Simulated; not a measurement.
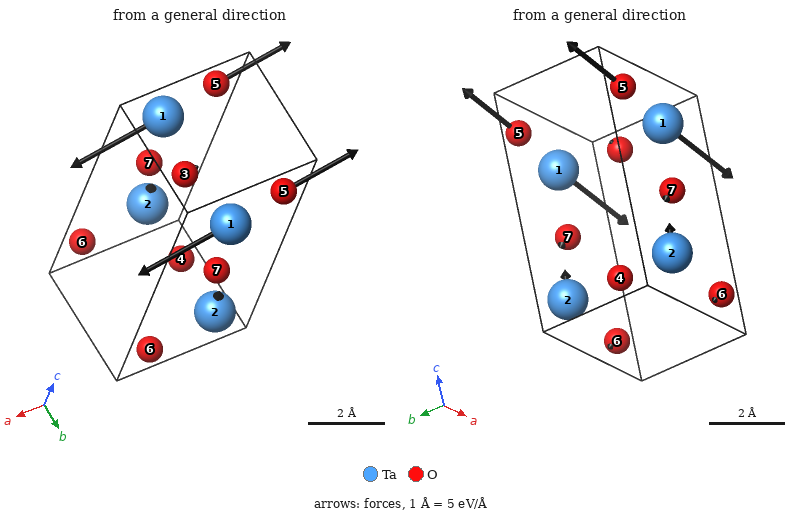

We look at a spheres-only model of the crystal from two general directions. The edges of the simulation cell are marked. The arrows are the computed forces on the atoms.

System: Ta₂O₅. The calculation used DFT r2SCAN, scalar-relativistic, plane waves, PAW, with a basis cut at 500 eV, k-points on a 6×6×4 grid, Gaussian smearing of 0.05 eV, no spin polarisation.

Q: Could this be the end point of a relaxation?

A: No. The atoms still feel forces of up to about 11 eV/Å, far above a usual threshold of 0.01 to 0.03 eV/Å.

Q: Which atom feels the largest force?

A: Ta1, about 11 eV/Å.

The structure comes from a structure listed in the Materials Project. The cell was then strained or its atoms displaced on purpose. A calculation with the program used it as input.

The r2SCAN single point behind this (7 atoms in its input) took 21 s (wall time) on 2 threads of Intel Xeon Platinum 8259CL (Skylake/Cascade Lake), with a peak memory of 0.62 GiB. The host was shared, so the time is rough. The program was a development build.
